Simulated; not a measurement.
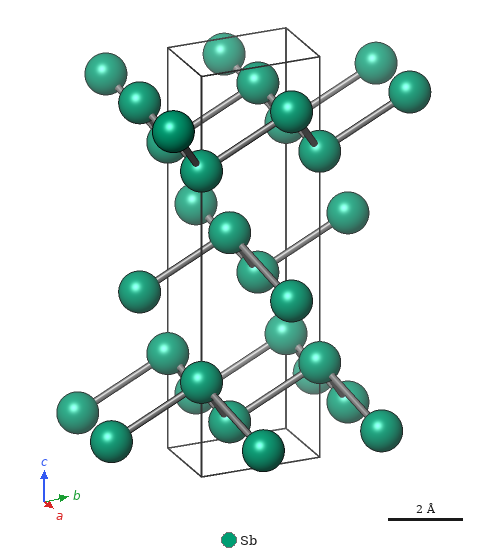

A ball-and-stick picture of a crystal structure, seen slightly off an axis. The lines enclose the conventional unit cell; boundary atoms appear with their images. The first bonded neighbours in the surrounding cells are also shown. Cell: a = 4.32 Å, b = 4.32 Å, c = 11.04 Å, α = 90.00°, β = 90.00°, γ = 120.00°.

Starting structure: a structure as deposited in the Crystallography Open Database. Earlier steps of the study may have refined or changed the cell and positions. It went into a calculation with the program.

Question: What is this?

Answer: The element is antimony. The atoms follow space group R-3m (No. 166); the Bravais lattice is rhombohedral (trigonal R). Its structure type: α-arsenic (A7) type. The cell holds six atoms. Going by the bonds shown, the numbers of neighbours are Sb 3.

Results below were computed with an electronic-structure code, DFT r2SCAN, scalar-relativistic, plane waves, PAW; the settings were plane waves up to 500 eV, k-points about 0.15 Å⁻¹ apart, Gaussian smearing of 0.1 eV, no spin polarisation.

Question: Metal or not?

Answer: No gap: in this calculation bands cross the Fermi level.

Question: Is the structure in equilibrium?

Answer: No. The largest force is 0.15 eV/Å, on Sb. The pressure is 1.6 GPa, so the cell would expand.

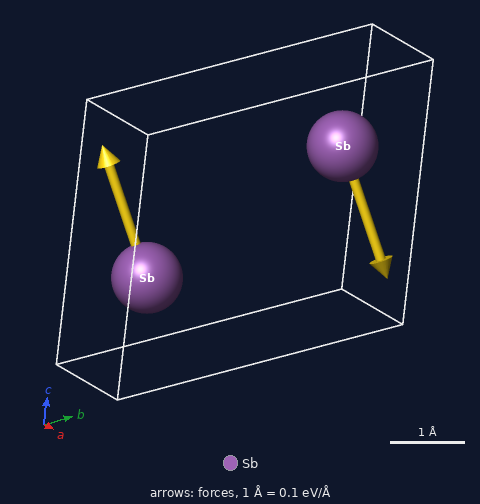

The forces as arrows. The run's cell of 2 atoms is drawn in a reduced setting, so axes and origin can differ from the first picture.

Run time: a run of the r2SCAN single point behind this (2 atoms in its input) needed 95 s on one thread of Arm Neoverse V2. Launch command: `dft run input.yaml --threads 1 --pin off --max-ram 2560MiB --backend cpu --events-out ev --progress --plain --runs-dir out`. The host was shared, so the time is rough. The program was a development build.
